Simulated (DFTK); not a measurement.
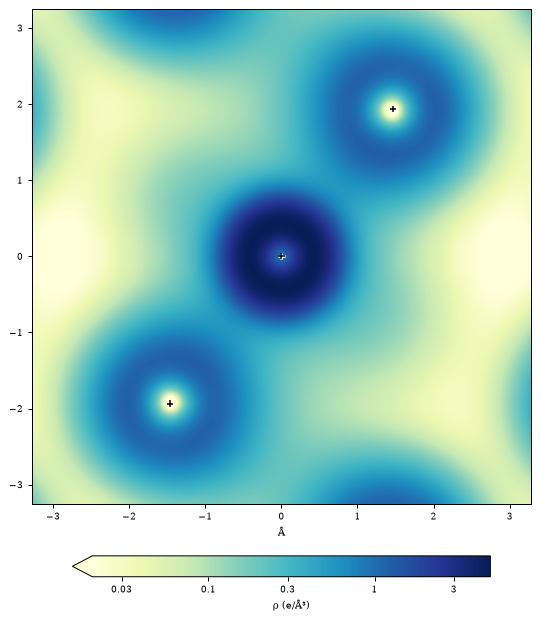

The valence pseudo-density on a plane through atoms (crosses mark nuclei in the plane).

Computed with Kohn-Sham DFT of a periodic cell, PBEsol, dojo.nc.sr.PBEsol.v0_4_1.standard.upf in DFTK 0.8.2.

Candidates:
A. Si, a = 2.62 Å, b = 2.62 Å, c = 2.47 Å, α = 90.00°, β = 90.00°, γ = 120.00°. Space group P6/mmm; a cell that goes back to a database of computed crystals (as listed there, or changed since), not necessarily the ambient phase.
B. TaS₂, a = 3.35 Å, b = 3.35 Å, c = 5.86 Å, α = 90.00°, β = 90.00°, γ = 120.00°. Space group P-3m1; not relaxed (largest force 1.0 eV/Å); computed pressure about 4 GPa in this cell.
C. Rh, a = 3.80 Å, b = 3.80 Å, c = 3.80 Å, α = 90.00°, β = 90.00°, γ = 90.00°. Space group Fm-3m; computed pressure about −3 GPa in this cell.

Question: Which system is this?

Answer: Candidate B: TaS₂ on the (110) plane of the conventional cell, which holds Ta and S. Ta–S (2.43 Å): the density is about 0.56 e/Å³ at the midpoint.

Time and hardware: 3 timed runs behind this (PBEsol single point) needed 37 s to 14 min of wall time each, on one thread of various AMD EPYC and Intel Xeon processors. Launch command: `julia --threads=1 run.jl`. The hosts were shared with other jobs.
